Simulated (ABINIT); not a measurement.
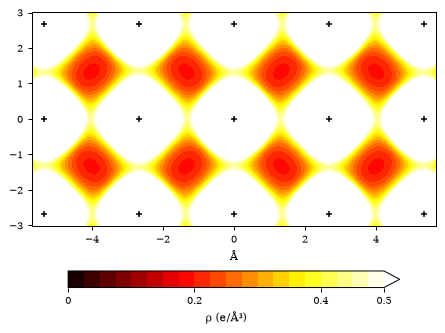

The valence electron density on a plane through atoms (crosses mark nuclei in the plane).

Level of theory: Kohn-Sham DFT of a periodic cell, PBE, JTH PAW PBE v2.0 (ABINIT).

Candidates:
A. NbW, a = 5.35 Å, b = 5.35 Å, c = 5.35 Å, α = 90.00°, β = 90.00°, γ = 90.00°. Space group Fm-3m; a generated structure, not necessarily the stable one.
B. TiO₂, a = 4.60 Å, b = 4.60 Å, c = 2.96 Å, α = 90.00°, β = 90.00°, γ = 90.00°. Space group P4₂/mnm; a cell that goes back to a database of computed crystals (as listed there, or changed since), not necessarily the ambient phase; computed pressure about 4 GPa in this cell.
C. InAs, a = 4.73 Å, b = 4.73 Å, c = 2.91 Å, α = 90.00°, β = 90.00°, γ = 120.00°. Space group P-6m2; a generated structure, not necessarily the stable one.

> Which system is this?

Candidate A: NbW on the (001) plane of the conventional cell, which holds Nb and W. Nb–W (2.67 Å): ρ at the midpoint is about 0.45 e/Å³.

Run times: 3 timed runs behind this (PBE single point; inputs of 2 to 6 atoms) took 18 s to 3.4 min of wall time each, on one thread of Arm Neoverse V1 or Arm Neoverse V2. Launch command: `abinit run.abi > log 2>&1`. The hosts were shared, so the times are rough.
